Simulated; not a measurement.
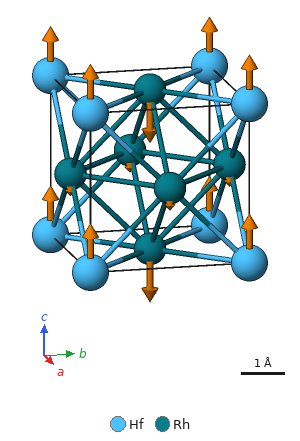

The lowest optical mode of a crystal of HfRh3, space group Pm-3m (No. 221), at the zone centre. Displacements are drawn as orange arrows; their common scale and sign are arbitrary. Style: ball-and-stick. Shown: the cell of the calculation, slightly off an axis.

Computed with an electronic-structure code, DFT PBEsol, scalar-relativistic, plane waves, PAW.

The input:
```yaml
crystal:
  lattice:
    - [3.8974674008, 0.0, 0.0]
    - [0.0, 3.8974674008, 0.0]
    - [0.0, 0.0, 3.8974674008]
  atoms:
    - { symbol: Hf, position: [0.0, 0.0, 0.0] }
    - { symbol: Rh, position: [0.0, 0.5, 0.5] }
    - { symbol: Rh, position: [0.5, 0.0, 0.5] }
    - { symbol: Rh, position: [0.5, 0.5, 0.0] }
basis:
  ecutwfc: 420
kpoints:
  mp_grid: { grid: [12, 12, 12] }
hamiltonian:
  xc: pbesol
scf:
  occupations: { method: fermi_dirac, width: 0.15 }
output:
  eigenvalues: true
phonons:
  method: dfpt
  eigenvectors: true
```

Run as
```bash
dft run input.yaml --threads 1 --pin off --max-ram 3072MiB --backend cpu --events-out ev --progress --plain --runs-dir out
```

The frequencies depend somewhat on the k-mesh and the smearing.

Is the structure stable against all modes at this point?

Answer. Yes: this softest mode has a real frequency, and so have all others here. That speaks for this wave vector alone: the rest of the zone isn't judged here. This is the T₁u mode (triply degenerate; one member of the set is drawn) at 135 cm⁻¹, the lowest optical level, infrared-active by symmetry. All motion is along c; the kinetic energy is shared as Hf 53 %, Rh 47 %. In this calculation the crystal has no gap, so free carriers would screen its infrared response.

A run of the PBEsol phonon calculation behind this took 14 min of wall time on one thread of Arm Neoverse V2, with a peak memory of 2.1 GiB. The host was shared with other jobs. The program was a development build.
